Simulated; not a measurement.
System: ZnInGaO₄.

Input file:

```
crystal:
  lattice:
    - [1.6803268679, 0.9701371695, 8.713405462]
    - [-1.6803268679, 0.9701371695, 8.713405462]
    - [0.0, -1.940274339, 8.713405462]
  atoms:
    - { symbol: Zn, position: [0.218382, 0.218382, 0.218382] }
    - { symbol: In, position: [0.002768, 0.002768, 0.002768] }
    - { symbol: Ga, position: [0.787034, 0.787034, 0.787034] }
    - { symbol: O, position: [0.295143, 0.295143, 0.295143] }
    - { symbol: O, position: [0.711358, 0.711358, 0.711358] }
    - { symbol: O, position: [0.121717, 0.121717, 0.121717] }
    - { symbol: O, position: [0.863599, 0.863599, 0.863599] }
basis:
  ecutwfc: 420
kpoints:
  mp_grid: { grid: [12, 12, 12] }
hamiltonian:
  xc: pbesol
scf:
  occupations: { method: gaussian, width: 0.02 }
output:
  forces: true
  stress: true
  eigenvalues: true
  populations: true
  write_density: true
  write_potential: true
  elf: true
  volumetric_format: npy
```

Launched as:

```sh
dft run input.yaml --threads 2 --pin off --max-ram 5120MiB --backend cpu --events-out ev --progress --plain --runs-dir out
```

Below, planes, directions and counts refer to the conventional cell (a = 3.36 Å, b = 3.36 Å, c = 26.14 Å, α = 90.00°, β = 90.00°, γ = 120.00°).

Space group R3m; a cell that goes back to a database of computed crystals (as listed there, or changed since), not necessarily the ambient phase; computed pressure about −7 GPa in this cell.

Method: DFT PBEsol, scalar-relativistic, plane waves, PAW.

What will maps of the valence pseudo-density and electron localisation function show?

Zn–O (2.01 Å): ρ at the midpoint is about 0.55 e/Å³; the ELF peaks at about 0.85 in the valence shell of O, 0.6 Å from its nucleus, and is about 0.25 at the midpoint; no shared electron pair shows on this line.
Ga–O (2.00 Å): the density is about 0.62 e/Å³ at the midpoint; the ELF peaks at about 0.85 in the valence shell of O, 0.6 Å from its nucleus, and is about 0.35 at the midpoint.

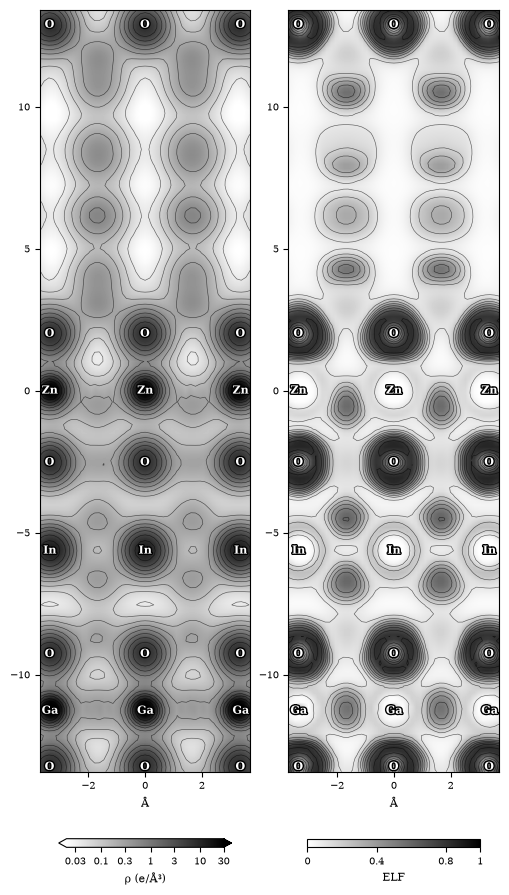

Computed valence pseudo-density and electron localisation function on the (010) plane of the conventional cell, in this order. 

The PBEsol single point behind this (7 atoms in its input) needed 54 s of wall time on 2 threads of Arm Neoverse V1, with a peak memory of 0.69 GiB. The host was shared with other jobs. The program was a development build.
